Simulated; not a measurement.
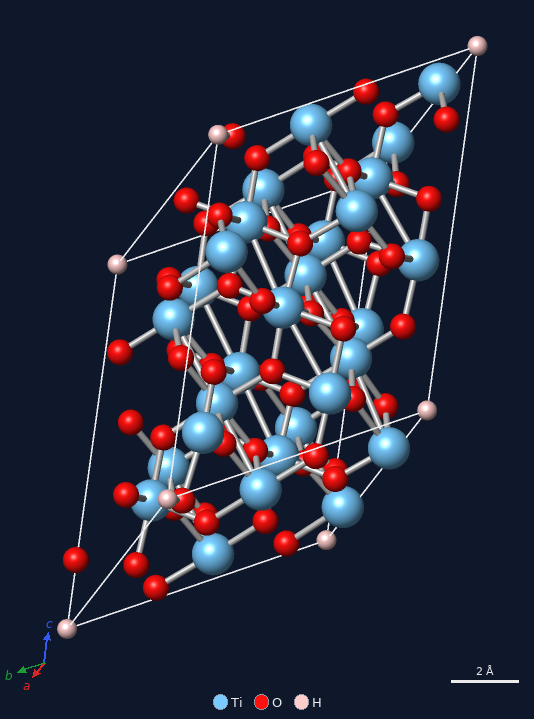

Shown here is a ball-and-stick view of the crystal, taken from a general direction. Atoms at the boundary of the simulation cell (the box) are drawn once for each face, edge or corner they touch.

The stoichiometry is Ti24HO48. The structure is triclinic, space group P1. Content of the cell: 24 Ti, 1 H, 48 O (Z = 1).

Starting structure: a structure listed in the Materials Project, repeated into a supercell with a point defect put in. Later steps of the study changed the cell or its atoms. The atoms were relaxed in a fixed cell with the program, DFT PBE, scalar-relativistic, plane waves, PAW.

The PBE relaxation behind this (73 atoms in its input) took 9.8 min (wall time) on 8 threads of AMD EPYC 7R43 (Zen 3), with a peak memory of 9.4 GiB. The host was shared, so the time is rough. The program was a development build.
